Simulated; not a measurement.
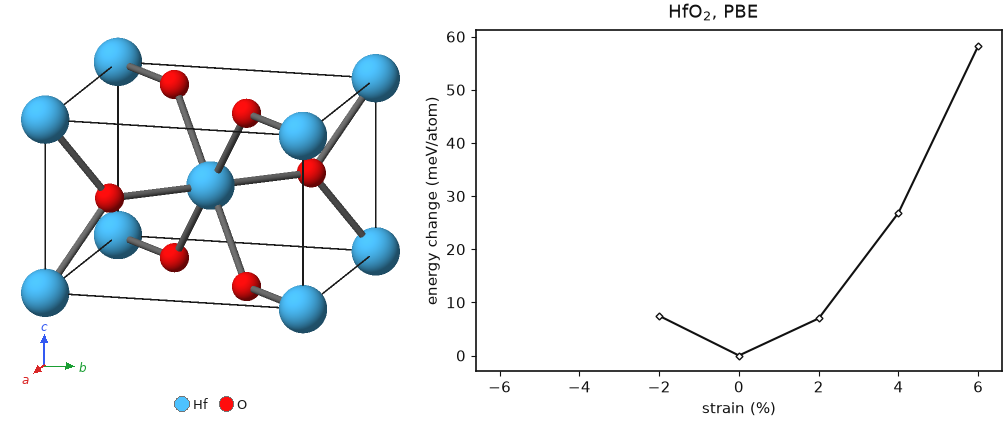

The figure shows the energy change against strain for HfO₂, space group P4_2/mnm (No. 136). The cell is drawn beside the plot.

Cell as given: a = 4.880 Å, b = 4.880 Å, c = 3.238 Å, α = 90.00°, β = 90.00°, γ = 90.00°; 6 atoms.

Computed with an electronic-structure code: energy, stress and cell of a relaxed crystal along a series of strains, atoms and what the cell freedom names relaxed within the symmetry; plane waves with PAW datasets, Γ-centred k mesh; energies extrapolated to zero smearing. Level: PBE, no spin polarisation.

wave cutoff 420 eV; k mesh 6×6×8; occupations Gaussian; smearing width 0.02 eV; strain kind stretch along c with a and b held; cell freedom cell held, only c stretched.

The points at strain −6 % and −4 % are left out of the plot. What values does the calculation give there?

| strain (%) | energy change (meV/atom) |
| --- | --- |
| −6 | 72.10 |
| −4 | 30.99 |

Wall time of the runs with 6 atoms in the input: PBE single point, 5 s on one thread of Intel Xeon 6975P-C (Granite Rapids); PBE relaxation (6 runs), 24 to 32 s each on one thread of AMD EPYC 7R43 (Zen 3). This isn't a like-for-like benchmark. The hosts were shared, and the program was a development build.
